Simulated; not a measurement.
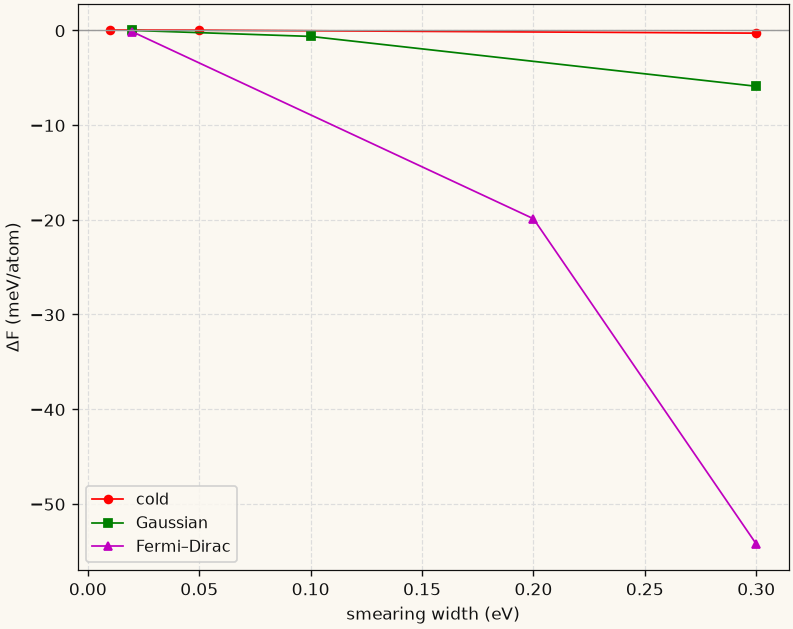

Free energy against smearing width for several smearing schemes.
Ti₂O (P-3m1, 3 atoms in the cell); DFT r2SCAN, scalar-relativistic, plane waves, PAW; cutoff 500 eV, 18×18×10 k-mesh.
ΔF is counted from the tetrahedron result.

Question: Which schemes tolerate a large width?

Answer: Cold smearing: within 1 meV/atom of zero at 0.3 eV. Gaussian smearing: −5.9 meV/atom at 0.3 eV. Fermi–Dirac smearing: −54 meV/atom at 0.3 eV. Fermi–Dirac and Gaussian smearing lower the free energy by a term of second order in the width, Fermi–Dirac the more as its tails are broader at the same width; Methfessel–Paxton and cold smearing are built to cancel that term.

Run times: 11 timed runs behind this (r2SCAN single point) took 14 to 67 s of wall time each (median 53 s), on one thread of Intel Xeon 6975P-C (Granite Rapids) or Intel Xeon at 2.5 GHz (Skylake/Cascade Lake). Shared hosts; development build.
